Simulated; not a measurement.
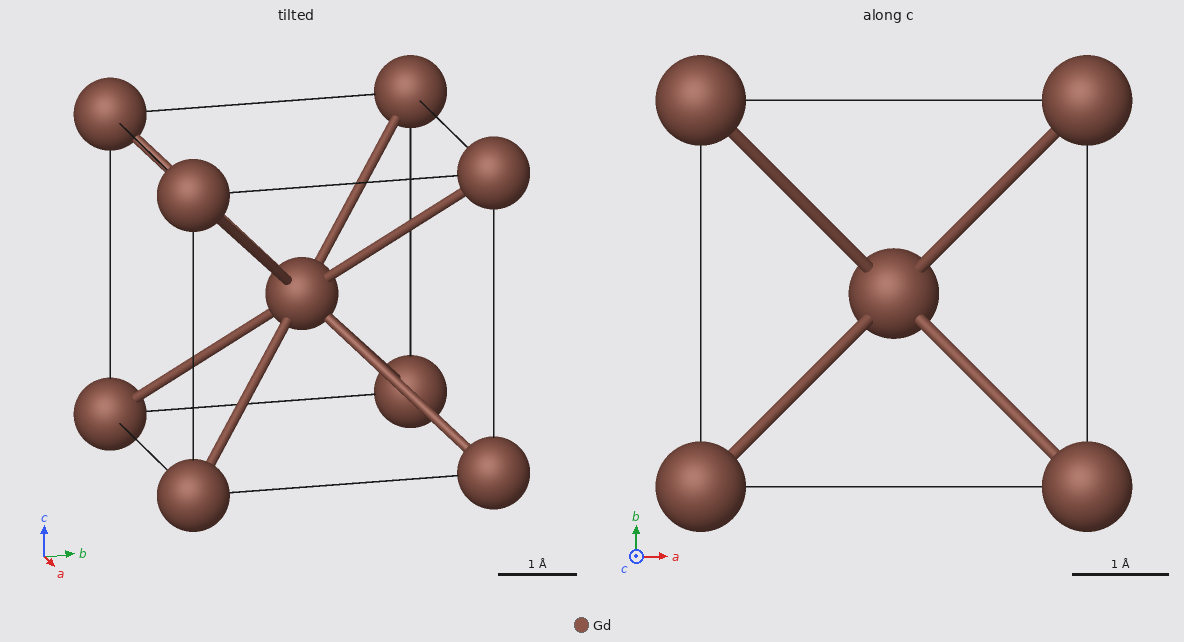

Crystal structure, ball-and-stick style, seen slightly off an axis and along the c axis. Atoms at the boundary of the conventional unit cell (the box) are drawn once for each face, edge or corner they touch. Cell: a = 4.04 Å, b = 4.04 Å, c = 4.04 Å, α = 90.00°, β = 90.00°, γ = 90.00°.

Shown is a structure as deposited in the Crystallography Open Database, scaled to 99.2 % of the listed volume, as it stood before any relaxation. A calculation with the program used it as input.

**State composition, symmetry and coordination.**

The element is gadolinium. The structure has Im-3m (No. 229) symmetry and a body-centred cubic lattice. Among the common structure types it is body-centred cubic (W type). The cell holds two atoms. Gd bonds to eight Gd in a cubic arrangement at about 3.5 Å. The bonds build a three-dimensional framework.

Theory: DFT, PAW plane waves, PBE+U. Numerical settings: wavefunction cutoff 420 eV, k-points about 0.27 Å⁻¹ apart, Gaussian smearing of 0.052 eV, U_eff = 3.21 eV on Gd f, collinear spins.

**Which atoms carry magnetic moments in this run, and how do they order?**

The state reached is ferromagnetic. Sizes: Gd 7.5 μB; net moment 15.8 μB in the run's cell of 2 atoms.

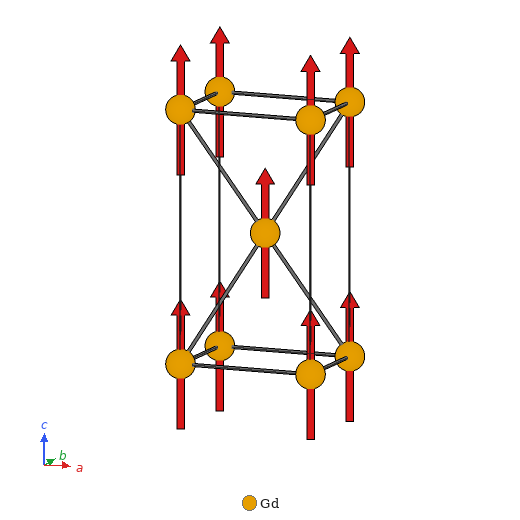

Site moments above 0.25 μB as arrows, small induced ones on non-metal atoms left out (red along the largest or up, blue against, purple across). The run's cell of 2 atoms is drawn in a reduced setting, so axes and origin can differ from the first picture.

**What is the electronic character?**

No gap: in this calculation bands cross the Fermi level.

**Is this an equilibrium geometry for the method given?**

No. All forces vanish to within 0.01 eV/Å. The pressure is 0.6 GPa, so the cell would expand.

The run behind this (2 atoms in its input) needed 2.2 min (wall time) on one thread (processor not recorded). The program was a development build.
